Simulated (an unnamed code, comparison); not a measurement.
System: LaPd₃S₄ (cubic NaPt3O4 type), space group Pm-3n (No. 223).

Calculation (unnamed code): density functional and related methods for the ideal system with static nuclei, beside a published experiment.

- measurement temperature: 213 K

The measurement: single-crystal X-ray diffraction; single crystal grown by long-term annealing at 1100 C.

Settings: LDA: 420 eV, k mesh 6×6×6, own relaxed cell; PBE: 420 eV, k mesh 6×6×6, own relaxed cell; PBE+D3(BJ): 420 eV, k mesh 6×6×6, own relaxed cell; PBEsol: 420 eV, k mesh 6×6×6, own relaxed cell; r2SCAN: 500 eV, k mesh 6×6×6, own relaxed cell.

Predict the volume of the conventional cell by several levels of theory beside the measured value. The cases: LDA; PBE; PBE+D3(BJ); PBEsol; r2SCAN.

The measured value is 305.343 ± 0.049 Å³. Nearest: PBE+D3(BJ). From nearest to farthest: PBE+D3(BJ) 301.9 (−1.1 %); r2SCAN 309.9 (+1.5 %); PBEsol 298.3 (−2.3 %); PBE 312.9 (+2.5 %); LDA 291.1 (−4.7 %) (values in Å³). The measurement lies within the span of the levels: LDA falls short and PBE overshoots, the usual pattern of over- and underbinding.

```json
{"source": "LDA", "cell volume (Å³)": "291.1"}
{"source": "PBE", "cell volume (Å³)": "312.9"}
{"source": "PBE+D3(BJ)", "cell volume (Å³)": "301.9"}
{"source": "PBEsol", "cell volume (Å³)": "298.3"}
{"source": "r2SCAN", "cell volume (Å³)": "309.9"}
{"source": "measured", "cell volume (Å³)": "305.3"}
```

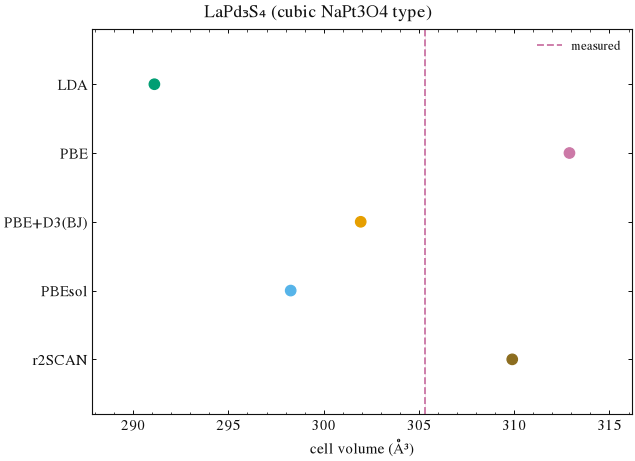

Note: about the measurement: printed volume uncertainty is larger than that implied by the cell parameter; about the measurement and the calculation: same conventional cubic cell with Z = 2; measured at 213 K, computed with static nuclei.

Notes kept with the whole set of runs made for this paper; some concern runs or levels that aren't shown here:
- Cells, moduli and phonons were computed without spin-orbit coupling.

Wall times with 16 atoms in the input, where recorded: PBE single point, 5.1 s; PBE cell relaxation, 46 s; PBE+D3(BJ) cell relaxation, 48 s; LDA cell relaxation, 58 s; PBEsol cell relaxation, 59 s; r2SCAN cell relaxation, 1.7 min. They ran on 4 threads of Arm Neoverse V1. Launch command: `dft run input.yaml --threads 4 --pin off --max-ram 10240MiB --backend cpu --events-out ev --progress --plain --runs-dir out`. Each time covers all that its run computed. The hosts were shared with other jobs. The unnamed code was a development build.
